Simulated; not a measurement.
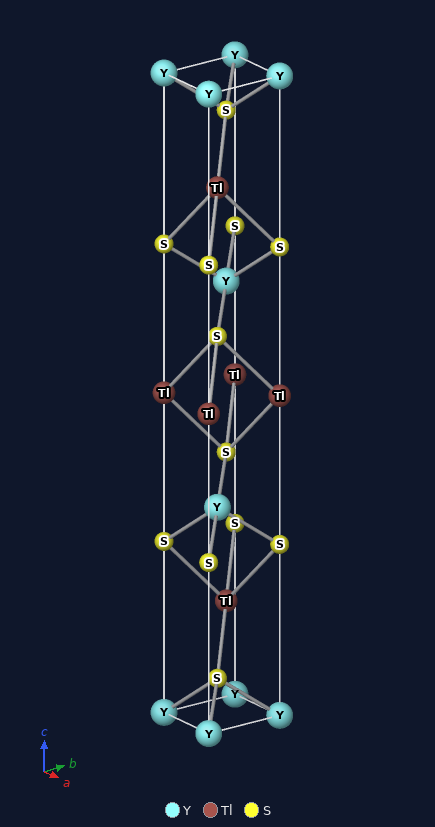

Figure: ball-and-stick view slightly off an axis. The frame is the conventional unit cell; atoms at its boundary are shown with their periodic copies.

Cell constants: a = 4.020 Å, b = 4.020 Å, c = 22.465 Å, α = 90.00°, β = 90.00°, γ = 120.00°.

### Read off the composition.

YTlS$_{2}$. The cell holds 3 Y, 3 Tl, 6 S, counting shared atoms by their share.

### What are the crystal system and the lattice centring?

Rhombohedral (trigonal R) lattice; the crystal system is trigonal.

### Identify the space group.

R-3m (No. 166), with Y on 3a, Tl on 3b and S on 6c.

### What is the name of this structure type?

Α-NaFeO₂ type.

Starting structure: a structure listed in the Materials Project. The atoms were relaxed in a fixed cell with the program, DFT PBE+D3(BJ), scalar-relativistic, plane waves, PAW.

Timing: the PBE+D3(BJ) relaxation behind this (4 atoms in its input) took 29 s of wall time on one thread (processor not recorded). The program was a development build.
